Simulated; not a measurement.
## ZnS: single-point calculation (part 1 of 2)

- system: ZnS (slab, 8 atoms in the cell)
- method: DFT PBEsol, scalar-relativistic, plane waves, PAW, no spin polarisation

The structure derives from an entry of the Crystallography Open Database. It belongs to a series of runs on one base structure; here: vacuum: 22. Figures and captions count atoms from 1; the log counts them from 0 in places.

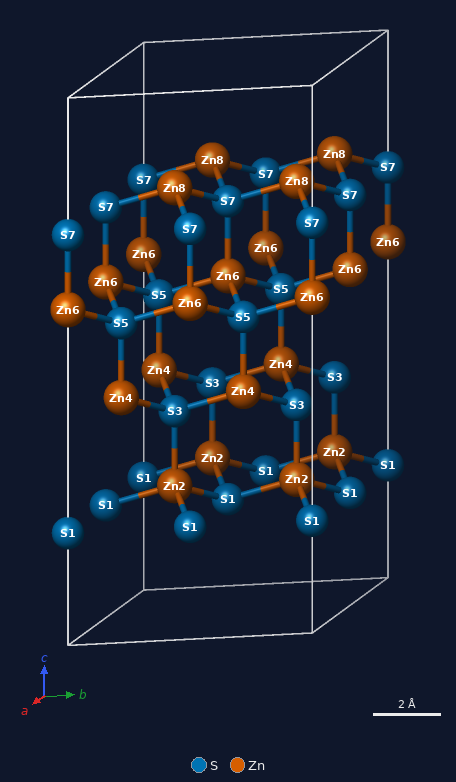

The structure as given in the input (ball-and-stick view of the 2 × 2 repeat of the cell, with the vacuum cut short, seen slightly off an axis; atoms are numbered from 1 in the order of the input).

### Summary

- outcome: converged
- electrons treated: 72
- free energy: −16667.4994 eV
- work function, top face: 3.20 eV
- work function, bottom face: 7.18 eV
- Fermi energy: −0.498 eV
- gap on the k-point mesh: none (metallic)
- work function (upper face): 3.20 eV
- largest force (length of the vector): 0.920 eV/Å
- hardware: 1 thread of Arm Neoverse V2, 112 GiB of memory available, shared host
- wall time: 36 s
- peak memory: 0.55 GiB

The program warns: the exchange-correlation potential is rough where the density is thin.

### Input file
```yaml
crystal:
  lattice:
    - [3.7876303073, 0.0, 0.0]
    - [-1.8938151536, 3.2801840662, 0.0]
    - [0.0, 0.0, 32.050908386]
  atoms:
    - { symbol: S, position: [0.0, 0.0, 0.3432040012] }
    - { symbol: Zn, position: [0.3333333333, 0.6666666667, 0.3673264625] }
    - { symbol: S, position: [0.3333333333, 0.6666666667, 0.4396938466] }
    - { symbol: Zn, position: [0.6666666667, 0.3333333333, 0.463816308] }
    - { symbol: S, position: [0.6666666667, 0.3333333333, 0.536183692] }
    - { symbol: Zn, position: [0.0, 0.0, 0.5603061534] }
    - { symbol: S, position: [0.0, 0.0, 0.6326735375] }
    - { symbol: Zn, position: [0.3333333333, 0.6666666667, 0.6567959988] }
basis:
  ecutwfc: 420
kpoints:
  mp_grid: { grid: [9, 9, 1] }
hamiltonian:
  xc: pbesol
scf:
  occupations: { method: gaussian, width: 0.05 }
output:
  forces: true
  stress: true
  eigenvalues: true
  write_density: true
  write_potential: true
  elf: true
  volumetric_format: npy
efield:
  axis: 3
  dipole_correction: true
  ramp_width: 0.04
```

Launched with:
```bash
dft run input.yaml --threads 1 --pin off --max-ram 2560MiB --backend cpu --events-out ev --progress --plain --runs-dir out
```

### Log
```
Engine: dft, aarch64-unknown-linux-gnu
Pseudopotentials: kind: paw
Pseudopotential: S, paw, valence charge 6, recommended cutoff 420 eV (normal), S.paw
Pseudopotential: Zn, paw, valence charge 12, recommended cutoff 420 eV (normal), Zn.paw
Functional definition: PBEsol
  exchange = pbesol_x
  correlation = pbesol_c
Crystal: 8 atoms, lattice volume = 398.204 Å³
Basis set: ecut = 420 eV, 7775 PW (Γ), exchange–correlation on 54×54×432 points (8 copies of the dense FFT grid, shifted against one another)
Bands: 44, of which v1, the nominal top of the filled ones, is band 36 counted from 1 (35 counted from 0)
Symmetry: 6 space group operations
Space group: P3m1 (ITA 156), of the structure as read, at distance tolerance 7.4e-5 Å
k-points: 12 of 81 (time reversal used)
Non-local potential: S, projectors of the file, l = 0: 2, l = 1: 2, l = 2: 2
Non-local potential: Zn, projectors of the file, l = 0: 2, l = 1: 2, l = 2: 3, l = 3: 1
PAW form: soft (Blöchl's): semilocal exchange-correlation on the pseudo side does not see the compensation charge
PAW frozen core: S, regenerated for the run's functional, and the local potential with it (the file was generated under x = pbe(κ = 0.804, μ = 0.2195149727645171), c = pbe(β = 0.06672455060314922))
PAW frozen core: Zn, regenerated for the run's functional, and the local potential with it (the file was generated under x = pbe(κ = 0.804, μ = 0.2195149727645171), c = pbe(β = 0.06672455060314922))
PAW one-centre angular grid: S, 110 points (default); XC on 64 Gauss nodes
PAW one-centre angular grid: Zn, 590 points (default); XC on 64 Gauss nodes
Initial density: superposition of atomic densities (neutral atoms: chi_scale 0, normalization atom), corrected by the library's trained network
Initial wavefunctions: pseudopotential atomic-orbital guess
Functional: x = pbesol(κ = 0.804, μ = 0.12345679012345678), c = pbesol(β = 0.046)
SCF iter   1: F=—  HF=-16667.546728 eV  |F-HF|=—  |Δ(HF+E_count)|=         —  Δρ=3.63e-3  dr2=9.78e-1  ethr=1.77e-3  p=0.243 e·Å  D=1.10e-1 V/Å  ΔV_dip=-3.54 eV  dr2_dipole=5.30e-1  V_vac-E_F(+/−)=3.22/6.76 eV  ⟨swp⟩=11.4  Hψ=3024  notcnv=0  defer=12
efield: sawtooth ramp at fractional position 0.9800 (placed from the atoms, in the widest stretch of the axis that holds none; the zero of the levels goes with the place), width 0.0400; the density the first Hamiltonian is built on has a dipole p = 0.243 e·Å; the dipole correction subtracts the counter field D = 1.10e-1 V/Å, which shifts the + side's vacuum level by -3.54 eV against the − side's; the planar-averaged density in the ramp window peaks in size at 1.4e-6 e/Å³
preconditioner: auto → LDOS  [insulator: Δε(μ)=0.123 eV  Ē_g=9.963 eV  σ=0.050 eV  W_gap=0.88  n_scr=62 (ndim 8)  ℏωp=15.8 eV  f_vac=0.581  D(μ)=1.59/eV (n_scr^D=8)  ε∞_Penn≈3.5  β→1.0]
SCF iter   2: F=—  HF=-16667.533515 eV  |F-HF|=—  |Δ(HF+E_count)|=   1.32e-2  Δρ=4.34e-3  dr2=1.71e0  ethr=1.36e-3  p=0.296 e·Å  D=1.35e-1 V/Å  ΔV_dip=-4.31 eV  dr2_dipole=9.47e-1  V_vac-E_F(+/−)=3.10/7.41 eV  ⟨swp⟩=2.9  Hψ=1019  notcnv=0  defer=31
SCF iter   3: F=—  HF=-16667.503426 eV  |F-HF|=—  |Δ(HF+E_count)|=   3.01e-2  Δρ=1.21e-3  dr2=1.96e-1  ethr=1.36e-3  p=0.268 e·Å  D=1.22e-1 V/Å  ΔV_dip=-3.91 eV  dr2_dipole=1.08e-1  V_vac-E_F(+/−)=3.21/7.12 eV  ⟨swp⟩=2.0  Hψ=531  notcnv=0  defer=31
SCF iter   4: F=—  HF=-16667.500742 eV  |F-HF|=—  |Δ(HF+E_count)|=   2.68e-3  Δρ=8.21e-4  dr2=3.45e-2  ethr=2.72e-4  p=0.272 e·Å  D=1.23e-1 V/Å  ΔV_dip=-3.96 eV  dr2_dipole=1.80e-2  V_vac-E_F(+/−)=3.21/7.16 eV  ⟨swp⟩=1.4  Hψ=634  notcnv=0  defer=32
SCF iter   5: F=—  HF=-16667.499496 eV  |F-HF|=—  |Δ(HF+E_count)|=   1.25e-3  Δρ=3.21e-4  dr2=3.52e-3  ethr=4.79e-5  p=0.273 e·Å  D=1.24e-1 V/Å  ΔV_dip=-3.98 eV  dr2_dipole=1.44e-3  V_vac-E_F(+/−)=3.20/7.19 eV  ⟨swp⟩=1.4  Hψ=503  notcnv=0  defer=32
SCF iter   6: F=—  HF=-16667.499365 eV  |F-HF|=—  |Δ(HF+E_count)|=   1.31e-4  Δρ=1.53e-4  dr2=1.51e-3  ethr=4.90e-6  p=0.274 e·Å  D=1.24e-1 V/Å  ΔV_dip=-3.99 eV  dr2_dipole=5.68e-4  V_vac-E_F(+/−)=3.20/7.19 eV  ⟨swp⟩=1.9  Hψ=659  notcnv=0  defer=32
SCF iter   7: F=—  HF=-16667.499356 eV  |F-HF|=—  |Δ(HF+E_count)|=   8.77e-6  Δρ=1.74e-4  dr2=3.79e-4  ethr=2.10e-6  p=0.273 e·Å  D=1.24e-1 V/Å  ΔV_dip=-3.98 eV  dr2_dipole=8.09e-5  V_vac-E_F(+/−)=3.21/7.19 eV  ⟨swp⟩=2.0  Hψ=721  notcnv=0  defer=32
SCF iter   8: F=—  HF=-16667.499309 eV  |F-HF|=—  |Δ(HF+E_count)|=   4.78e-5  Δρ=6.45e-5  dr2=6.37e-5  ethr=5.27e-7  p=0.273 e·Å  D=1.24e-1 V/Å  ΔV_dip=-3.97 eV  dr2_dipole=8.25e-6  V_vac-E_F(+/−)=3.21/7.19 eV  ⟨swp⟩=2.0  Hψ=699  notcnv=0  defer=32
SCF iter   9: F=—  HF=-16667.499369 eV  |F-HF|=—  |Δ(HF+E_count)|=   6.02e-5  Δρ=5.91e-5  dr2=3.79e-5  ethr=8.84e-8  p=0.273 e·Å  D=1.24e-1 V/Å  ΔV_dip=-3.97 eV  dr2_dipole=2.68e-6  V_vac-E_F(+/−)=3.21/7.18 eV  ⟨swp⟩=2.0  Hψ=903  notcnv=0  defer=32
SCF iter  10: F=—  HF=-16667.499364 eV  |F-HF|=—  |Δ(HF+E_count)|=   4.44e-6  Δρ=3.05e-5  dr2=1.22e-5  ethr=5.27e-8  p=0.273 e·Å  D=1.24e-1 V/Å  ΔV_dip=-3.97 eV  dr2_dipole=4.99e-6  V_vac-E_F(+/−)=3.21/7.18 eV  ⟨swp⟩=2.1  Hψ=647  notcnv=0  defer=32
SCF iter  11: F=—  HF=-16667.499364 eV  |F-HF|=—  |Δ(HF+E_count)|=   7.04e-7  Δρ=2.24e-5  dr2=1.58e-5  ethr=1.69e-8  p=0.273 e·Å  D=1.24e-1 V/Å  ΔV_dip=-3.98 eV  dr2_dipole=9.90e-6  V_vac-E_F(+/−)=3.21/7.18 eV  ⟨swp⟩=2.0  Hψ=831  notcnv=0  defer=33
SCF iter  12: F=—  HF=-16667.499363 eV  |F-HF|=—  |Δ(HF+E_count)|=   8.50e-7  Δρ=4.30e-6  dr2=4.74e-7  ethr=1.69e-8  p=0.273 e·Å  D=1.24e-1 V/Å  ΔV_dip=-3.98 eV  dr2_dipole=2.22e-7  V_vac-E_F(+/−)=3.20/7.18 eV  ⟨swp⟩=2.0  Hψ=555  notcnv=0  defer=33
SCF iter  13: F=—  HF=-16667.499363 eV  |F-HF|=—  |Δ(HF+E_count)|=   9.62e-8  Δρ=2.86e-6  dr2=1.84e-7  ethr=6.59e-10  p=0.273 e·Å  D=1.24e-1 V/Å  ΔV_dip=-3.98 eV  dr2_dipole=1.29e-12  V_vac-E_F(+/−)=3.20/7.18 eV  ⟨swp⟩=2.1  Hψ=837  notcnv=0  defer=33
SCF iter  14: F=-16667.499363 eV  HF=-16667.499363 eV  |F-HF|=1.36e-8  |Δ(HF+E_count)|=   1.36e-7  Δρ=2.14e-6  dr2=5.36e-8  ethr=1.39e-10  p=0.273 e·Å  D=1.24e-1 V/Å  ΔV_dip=-3.98 eV  dr2_dipole=2.61e-11  V_vac-E_F(+/−)=3.20/7.18 eV  ⟨swp⟩=20.5  Hψ=4699  notcnv=0
SCF 1 converged in 14 iterations: F = -16667.499363 eV  dr2 = 5.36e-8
  greatest PAW one-centre occupation: 0.984 electrons in one spin orbital (limit 2), on the Zn atom at site 7 (counted from 0), in its partial waves of l = 2
```

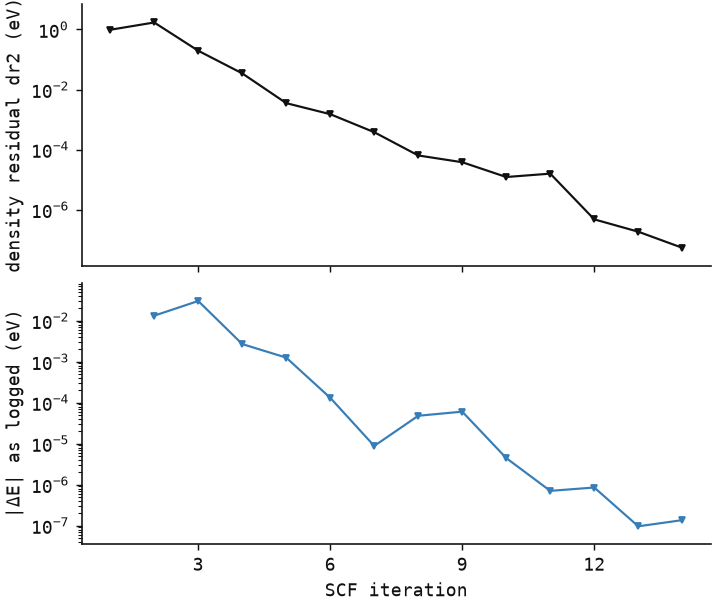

Convergence of the self-consistent field: density residual dr2 and size of the energy change against the SCF iteration. The residual falls almost steadily, with no more than small rises.

```
WARN: The output density's exchange-correlation potential varies sharply where the density is thin. Do not read a vacuum level from v_tot or v_xc, or from such a field of the output density. On a cell that repeats whose density bears no net charge and no dipole along the vacuum's axis use v_es (v_loc + v_h of the components); under efield.dipole_correction with no amplitude use v_es + v_field, which holds any external_charges[].barrier, or the levels of the report's work_function block, which leave it out; under a non-zero efield.amplitude the vacuum is tilted and has no level; on a cell that repeats and bears such a dipole with no correction it is tilted too, and efield.dipole_correction with no amplitude gives each side of its ramp a level where efield: is served; in a cell that repeats whose density bears a net charge (total_charge, or a fill off its count) it is curved and has none; of a slab under crystal.periodic whose density bears no net charge use v_es, which has a level on each side, short of where the two are joined; of another it falls or rises all the way out and has none; of a slab beside external_charges read slab_vacuum_level instead, which it has where they leave it neutral. The grid or the basis barely resolves most such structure, and the values can differ between equally converged runs; as a rule a tighter scf.convergence.dr2_threshold does not remove it. Where the density itself ripples (under the LDA too) a higher basis.ecutwfc lessens it. The files hold the spikes' plane waves up to the density's cutoff. Files: v_tot_of_output_density and the like, and their columns of v_z.tsv (output.write_potential); v_xc_of_output_density and the like, and their columns of v_comp_z.tsv (output.write_potential_components). Measured: with its Gaussian average of σ = 0.25 Å subtracted twice, the exchange-correlation potential is over 0.1 eV at 1 of the grid points where the equally averaged density (valence and model cores) is under 1e-3 e/Å³, and 0.109 eV at the most among them, at an averaged density of 2.9e-9 e/Å³. The input density's (outcome.potential() and, of a run that writes arrays, v_tot and v_xc) is over 0.1 eV, so measured, at 7 points of its own thin density, 0.119 eV at the most. See output.write_potential in the manual, Limitations
SCF converged after 14 iterations
Free energy (F): -16667.499363 eV
Harris-Foulkes:  -16667.499363 eV  (|F-HF|=1.36e-8)
Internal energy: -16667.494399 eV  (E = F + TS)
E sigma→0 (E₀):  -16667.496881 eV
Entropy (-TS):   -0.004964 eV (-0.621 meV/atom)
Fermi energy:    -0.497774 eV
Dipole field:    D = 0.124259 V/Å  (p = 0.273446 e·Å, saw-weighted, corrected)
Work function:   Φ+ = 3.1998 eV   Φ− = 7.1824 eV
Levels:          The Fermi level and band energies are counted from a zero that moves with the ramp; work functions are not
```
